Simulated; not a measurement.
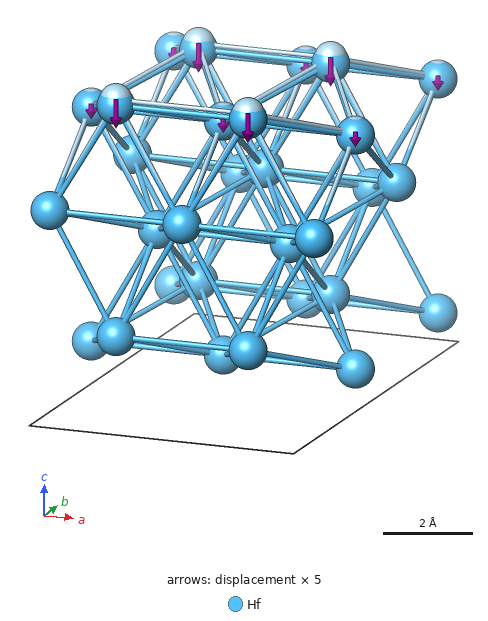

A constrained relaxation of a slab of composition Hf (cut from the P6_3/mmc phase). The starting structure is drawn faded, the final one solid; purple arrows show the displacements, 5 times their true length.

Style: ball-and-stick. Shown: the 1 × 2 repeat of the cell, outlined in the plane, without the vacuum, slightly off an axis.

Case: clean slab, lower planes held. The slab is the (1 0 0) face of Hf. 6 atoms are held fixed.

All numbers below come from DFT PBE, scalar-relativistic, plane waves, PAW.

Input file:
```yaml
crystal:
  lattice:
    - [6.4085529066, 0.0, 0.0]
    - [0.0, 5.0685979598, 0.0]
    - [0.0, 0.0, 22.4749645551]
  atoms:
    - { symbol: Hf, position: [0.5, 0.75, 0.3559516181] }
    - { symbol: Hf, position: [0.0, 0.75, 0.3559516181] }
    - { symbol: Hf, position: [0.75, 0.25, 0.3971082986] }
    - { symbol: Hf, position: [0.25, 0.25, 0.3971082986] }
    - { symbol: Hf, position: [0.75, 0.75, 0.4794216597] }
    - { symbol: Hf, position: [0.25, 0.75, 0.4794216597] }
    - { symbol: Hf, position: [0.0, 0.25, 0.5205783403] }
    - { symbol: Hf, position: [0.5, 0.25, 0.5205783403] }
    - { symbol: Hf, position: [0.0, 0.75, 0.6028917014] }
    - { symbol: Hf, position: [0.5, 0.75, 0.6028917014] }
    - { symbol: Hf, position: [0.25, 0.25, 0.6440483819] }
    - { symbol: Hf, position: [0.75, 0.25, 0.6440483819] }
basis:
  ecutwfc: 420
kpoints:
  mp_grid: { grid: [3, 4, 1] }
hamiltonian:
  xc: pbe
scf:
  occupations: { method: gaussian, width: 0.1 }
output:
  forces: true
  eigenvalues: true
  write_density: true
  write_potential: true
  elf: true
  volumetric_format: npy
relax:
  adjacent_minimum: "off"
  f_tol: 0.03
  max_steps: 70
  constraints: [{ sites: [0, 1, 2, 3, 4, 5] }]
efield:
  axis: 3
  dipole_correction: true
  ramp_width: 0.04
```

Command:
```bash
dft run input.yaml --threads 4 --pin off --max-ram 10240MiB --backend cpu --events-out ev --progress --plain --runs-dir out
```

What happened in the run?

Over 3 geometry steps the energy falls by 100.0 meV per cell of the calculation. The largest force component left free by the constraints goes from 0.57 to 0.0052 eV/Å. The largest moves, 0.14 Å, are those of Hf11 and Hf12. Hf11 goes along the normal (−c). The cell stays as it was. Some distances before and after: Hf7–Hf11 3.204 → 3.075 Å, Hf5–Hf10 3.204 → 3.142 Å, Hf7–Hf9 3.138 → 3.088 Å, Hf10–Hf11 3.138 → 3.119 Å.

Timing: the PBE relaxation behind this (12 atoms in its input) took 2.4 min of wall time on 4 threads of Arm Neoverse V1, with a peak memory of 2.8 GiB. The host was shared, so the time is rough. The program was a development build.
